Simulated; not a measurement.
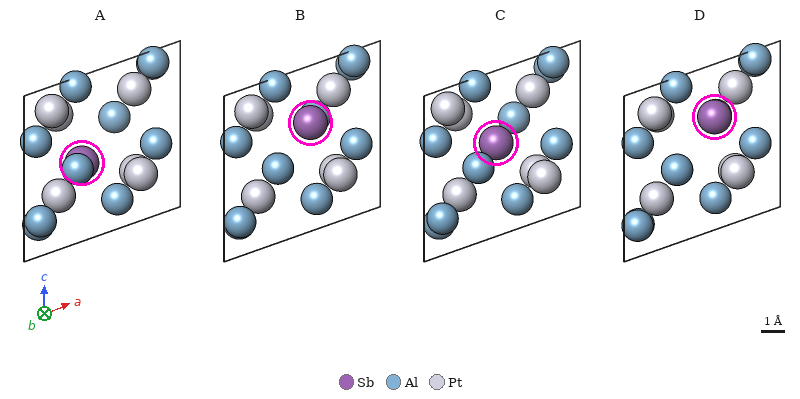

4 geometries from a converged minimum-energy path of a defect cell of composition Al14SbPt8 (23 atoms in the cell), shuffled. A spheres-only model of the reduced simulation cell (origin moved), seen along the b axis. The moving atom is ringed, with any periodic copies. Lengths and directions refer to the drawn axes.

The calculation used an electronic-structure code, DFT PBE, scalar-relativistic, plane waves, PAW. Run with plane-wave cutoff 420 eV; k-point mesh 3 × 3 × 3; Gaussian smearing 0.1 eV; 5 movable images; climbing image.

Question: Which frame is the top of the path?

Answer: C. In order along the path, whose images run from 0 to 6: D (image 0, 0.00 eV), B (image 1, +0.20 eV), C (image 3, +1.40 eV), A (image 5, +0.20 eV). The Sb atom travels furthest, 2.79 Å from end to end, along [−1 1 −1], on a straight line. At the highest image its nearest neighbour (Pt) is 2.60 Å away, against 2.63 Å at the start, and the surrounding atoms stand up to 0.37 Å off the mean of their end positions.

Limits of the set-up: the periodic images lie only 8.4 Å apart, so the values are limited by the cell's size.

The run took 12 min on 4 threads of Arm Neoverse V2 (shared host), peak memory 3.8 GiB.
